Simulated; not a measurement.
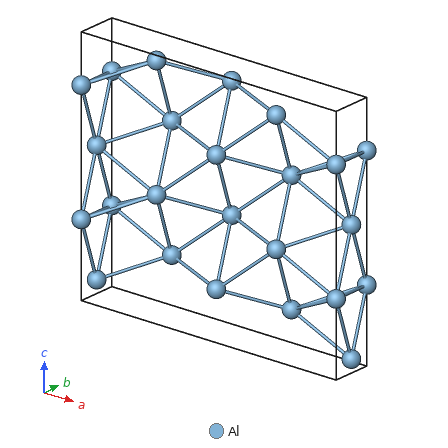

System: Al, space group P6_3/mmc (No. 194). The picture shows the cell.

Structure:
```
CELL_PARAMETERS angstrom
-1.41814 -2.45629 9.32215
1.41814 -2.45629 0.00000
8.50885 4.91259 0.00000
ATOMIC_POSITIONS crystal
Al 0.00000 0.50000 0.05210
Al 0.00000 0.00000 0.30210
Al 0.00000 0.50000 0.55210
Al 0.00000 0.00000 0.80210
Al 0.25000 0.37500 0.94793
Al 0.25000 0.87500 0.19793
Al 0.25000 0.37500 0.44793
Al 0.25000 0.87500 0.69793
Al 0.50000 0.75000 0.92710
Al 0.50000 0.25000 0.17710
Al 0.50000 0.75000 0.42710
Al 0.50000 0.25000 0.67710
Al 0.75000 0.62500 0.15627
Al 0.75000 0.12500 0.40627
Al 0.75000 0.62500 0.65627
Al 0.75000 0.12500 0.90627
```

Computed with an electronic-structure code: rigid opening of a crystal across a plane by lengthening cell vector c along the normal, one cut a cell, unrelaxed, by plane-wave density functional theory with PAW datasets, free energies less that of the undisturbed cell; scalar-relativistic. Level: PBEsol, no spin polarisation.

- wave cutoff: 420 eV
- k mesh: 5×17×5
- occupations: Gaussian
- smearing width: 0.15 eV
- k shift: (0, 0, 0) (mesh steps)
- start: relaxed
- height of the cut: 0 (fraction of cell vector c)

Predict the separation energy and traction against opening. The opening takes the values −0.30, 0.00, 0.25, 0.50, 0.75, 1.00, 1.50, 2.00, 3.00, 4.50, 6.00 Å.

The energy levels off at about 2120 mJ/m², the work of separating the two rigid halves, or 1060 mJ/m² for each new face on average. The energy rises on both sides of the starting structure, which is therefore the lowest of these points. The separation energy is 371.4 mJ/m² at opening −0.30 Å and 2115.5 mJ/m² at 6.00 Å; the lowest computed point is at opening 0.00 Å (0.0 mJ/m²). The traction goes from −28.25 GPa at opening −0.30 Å to 0.01 GPa at 6.00 Å, not monotonically, with a high of 12.09 GPa at 0.50 Å. The greatest sampled traction is 12.1 GPa.

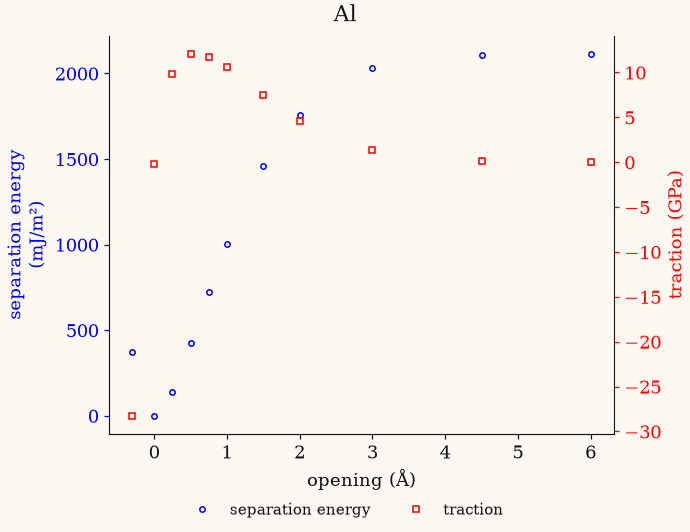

Cost: 11 of the runs behind this (PBEsol single point; inputs of 16 atoms) took 26 to 64 s of wall time each (median 39 s), on 2 threads of AMD EPYC 9R45 (Zen 5). Launch command: `dft run input.yaml --threads 2 --pin off --max-ram 5120MiB --backend cpu --events-out ev --progress --plain --runs-dir out`. The hosts were shared, so the times are rough. The program was a development build.
